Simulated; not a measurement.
Consider SnO2.

Input

```
crystal:
  lattice:
    - [3.2514691359, 1.8772365809, 4.4537473212]
    - [-3.2514691359, 1.8772365809, 4.4537473212]
    - [0.0, -3.7544731617, 4.4537473212]
  atoms:
    - { symbol: Sn, position: [0.861181, 0.861181, 0.861181] }
    - { symbol: Sn, position: [0.365956, 0.365956, 0.866079] }
    - { symbol: Sn, position: [0.365956, 0.866079, 0.365956] }
    - { symbol: Sn, position: [0.866079, 0.365956, 0.365956] }
    - { symbol: O, position: [0.125994, 0.621031, 0.621031] }
    - { symbol: O, position: [0.621031, 0.125994, 0.621031] }
    - { symbol: O, position: [0.621031, 0.621031, 0.125994] }
    - { symbol: O, position: [0.608051, 0.608051, 0.608051] }
    - { symbol: O, position: [0.124863, 0.124863, 0.124863] }
    - { symbol: O, position: [0.104115, 0.104115, 0.609074] }
    - { symbol: O, position: [0.104115, 0.609074, 0.104115] }
    - { symbol: O, position: [0.609074, 0.104115, 0.104115] }
basis:
  ecutwfc: 420
kpoints:
  mp_grid: { grid: [6, 6, 6] }
hamiltonian:
  xc: pbesol
  pseudopotentials: { kind: paw }
  dispersion: d3bj
scf:
  occupations: { method: gaussian, width: 0.02 }
output:
  forces: true
  stress: true
  eigenvalues: true
  write_density: true
  write_potential: true
  elf: true
  volumetric_format: npy
relax:
  adjacent_minimum: "off"
  f_tol: 0.005
  max_steps: 80
  cell: { stress_tol: 0.05 }
```

Launched as:

```sh
dft run input.yaml --threads 4 --pin off --max-ram 8192MiB --backend cpu --events-out ev --progress --plain --runs-dir out
```

The fields are those of the relaxed geometry.

Space group R-3m; a cell that goes back to a database of computed crystals (as listed there, or changed since), not necessarily the ambient phase.

The calculation used DFT PBEsol+D3(BJ), scalar-relativistic, plane waves, PAW.

What will maps of the valence pseudo-density and electron localisation function show?

Answer. Sn–O (2.10 Å): the density is about 0.64 e/Å³ at the midpoint; the ELF peaks at about 0.80 in the valence shell of O, 0.6 Å from its nucleus, and is about 0.25 at the midpoint: no localised pair shows between them.

Does the calculation make it a metal, or give it a gap?

Answer. It is gapped, with a Kohn–Sham gap of 1.5 eV on the k-point mesh (the band edges may lie off the mesh, which would make the gap smaller).

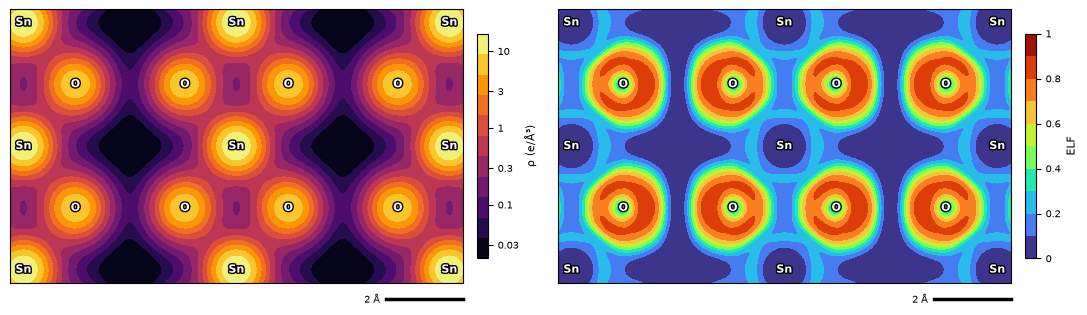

Computed valence pseudo-density and electron localisation function on the (110) plane of the calculation cell, in this order. 

The density is the valence pseudo-density of a PAW calculation; it isn't the true density close to the nuclei.

Run time: the PBEsol+D3(BJ) cell relaxation behind this (12 atoms in its input) took 4.3 min of wall time on 4 threads of Arm Neoverse N1, with a peak memory of 0.66 GiB. The host was shared, so the time is rough. The program was a development build.
